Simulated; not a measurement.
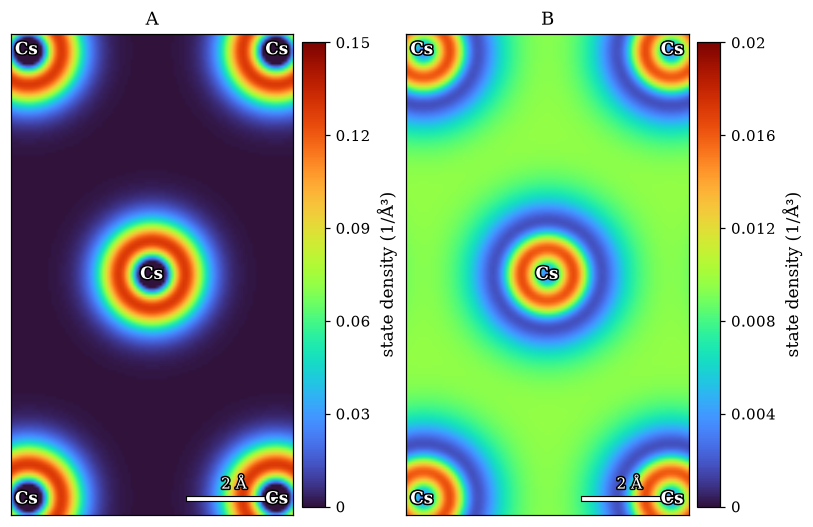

Cs: densities of the states in two energy windows, on the (011̄) plane of the conventional cell.

Space group I4/mmm. This isn't the usual form at ambient conditions. The cell comes from a database of computed structures, not from a measurement.

All numbers below come from DFT PBE, scalar-relativistic, plane waves, PAW.

The plotted fields are those of the smooth pseudo-waves, so they aren't physical inside the PAW spheres.

```
Cs
1.0
     5.50015    0.00000    0.00000
     0.00000    5.50015    0.00000
     0.00000    0.00000    8.19448
Cs
2
Direct
  0.00000 0.00000 0.00000
  0.50000 0.50000 0.50000
```

The windows, about the Fermi level, are −10.75 to −10.59 eV and −1.2 to 0.0 eV. Which panel shows which?

Answer. Panel A: −10.75 to −10.59 eV, a separate group of bands, mainly Cs 5p (over 95 %).
Panel B: −1.2 to 0.0 eV, the filled states just under the Fermi level, mainly Cs 6s (over 95 %).
The characters are Löwdin shares on a minimal set of atomic orbitals.

Of two timed runs behind this, the shorter took 9.1 s of wall time and the longer 15 s, on one thread of Arm Neoverse N1. Launch command: `dft run input.yaml --threads 1 --pin off --max-ram 2560MiB --backend cpu --events-out ev --progress --plain --runs-dir out`. The hosts were shared, so the times are rough. The program was a development build.
